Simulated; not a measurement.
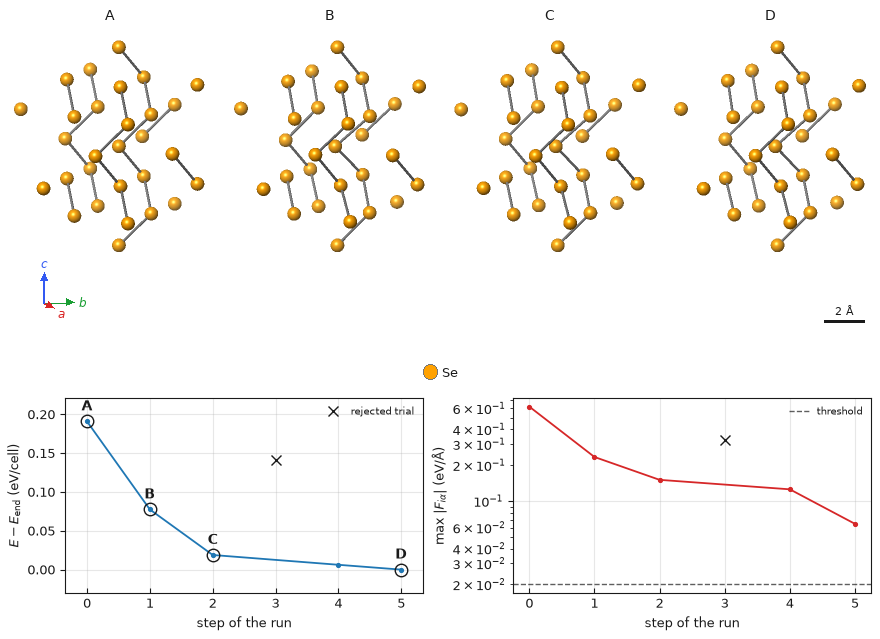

Frames of a relaxation of a defect cell of composition Se, marked on the history of the run. Style: ball-and-stick. Shown: the atoms within 5.8 Å of the atom that moves most (axes of the conventional cell (2 times the calculation's cell) (origin shifted)), slightly off an axis. Lengths and directions refer to the drawn axes.

Case: Se vacancy, atoms relaxed.

Method: DFT PBEsol, scalar-relativistic, plane waves, PAW. (plane-wave cutoff 420 eV; k-point mesh 3 × 3 × 4; occupations gaussian; smearing width 0.05 eV; no spin polarisation; atoms relaxed in a fixed cell; force threshold 0.02 eV/Å; at most 50 steps)

### Describe the path.

The run was cut off at its time limit before it had confirmed the relaxation, so the last structure need not be the relaxed one. After 4 accepted moves (5 points after the start) the energy has fallen by 0.191 eV per cell of the calculation. Largest force component: 0.62 eV/Å at the start, 0.065 eV/Å at the end. The line search rejected the trial step at point 3 of the run, counted from 0. A Se atom moves most: 0.18 Å along −b. The lattice vectors keep their values. Some distances before and after: Se–Se 2.437 → 2.336 Å, Se–Se 2.437 → 2.478 Å, Se–Se 2.437 → 2.399 Å, Se–Se 2.437 → 2.447 Å. Bond angles that change, for instance: Se–Se–Se 103.6° → 97.1°. Cost: 5.6 min on 4 threads of Intel(R) Xeon(R) Platinum 8488C (Sapphire Rapids) (shared host), peak memory 3.2 GiB. From step 0 to 1: Se atoms move most (0.19 Å), energy −0.113 eV per cell of the calculation. From step 1 to 2: Se atoms move most (0.07 Å), energy −58.6 meV per cell of the calculation. From step 2 to 5: Se atoms move most (0.05 Å), energy −18.9 meV per cell of the calculation.

| step | E − E(0), meV/atom | largest force component, eV/Å | note |
| --- | --- | --- | --- |
| 0 | 0.00 | 0.6215 |  |
| 1 | -4.93 | 0.2349 |  |
| 2 | -7.48 | 0.1510 |  |
| 3 | -2.15 | 0.3286 | rejected |
| 4 | -8.03 | 0.1257 |  |
| 5 | -8.30 | 0.0645 |  |

Limits of the set-up: the periodic images lie only 8.1 Å apart, so the values are limited by the cell's size.
